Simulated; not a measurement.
System: substitution (removed Al, added Si) in AlN.

Structure:
```
CELL_PARAMETERS angstrom
3.13020 0.00000 0.00000
-1.56510 2.71080 0.00000
0.00000 0.00000 5.01800
ATOMIC_POSITIONS crystal
Al 0.66667 0.33333 0.49920
Al 0.33333 0.66667 0.99920
N 0.66667 0.33333 0.88080
N 0.33333 0.66667 0.38080
```

Method: charge states of a point defect in a periodic supercell, each relaxed, energies over the elements' standard states with the Fermi level at the host's valence band top, point-charge and potential alignment terms added, no band filling term, levels over that top; plane waves with PAW datasets; energies extrapolated to zero smearing. Level: PBE, allowed.

- host atoms in supercell: 48
- wave cutoff: 420 eV
- k mesh: 2×2×2
- occupations: Gaussian
- smearing width: 0.01 eV
- k shift: (0.5, 0.5, 0.5) (mesh steps)
- start displacement: 0 Å
- defect kind: substitution
- removed element: Al
- added element: Si
- defect place: (0.6667, 0.3333, 0.4992) (fraction of the host cell vector)
- host gap: 4.034 eV
- static dielectric xx yy zz: (8.29, 8.29, 9.84)

Describe the result: the formation energy of each charge state against the Fermi level.

Of the charges run, +1 is the lowest at every Fermi level in the gap, so no transition level between them lies inside it. Of the charges run, the lowest is +1 at the valence band top, +1 at mid-gap and +1 at the conduction band bottom, 4.03 eV higher. With the Fermi level at mid-gap the formation energy is 0.7 eV against the elements' standard states.

| charge | formation energy with the Fermi level at the valence band top (eV) |
| --- | --- |
| +1 | −1.29 |
| 0 | 3.30 |
| −1 | 8.36 |

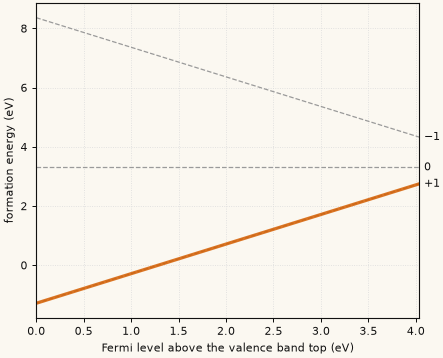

The thick line follows the lowest charge state; the axis spans the host's computed gap.

Limits of the calculation: bands overlap; charged cell in a neutralising background; coarse k mesh; fractional moment from partly filled bands; narrow smearing for a metal; small supercell; starting moments lost; symmetry that the supercell leaves at the site kept.

Wall time of the runs with 48 atoms in the input: PBE single point, 3.9 s on 4 threads of Arm Neoverse V2; PBE relaxation (3 runs), 35 s to 2.8 min each on 4 threads of Arm Neoverse V1. Launch command: `dft run input.yaml --threads 4 --pin off --max-ram 6144MiB --backend cpu --events-out ev --progress --plain --runs-dir out`. The times give a sense of scale, and aren't a controlled comparison. The machines were shared with other jobs. The program was a development build.
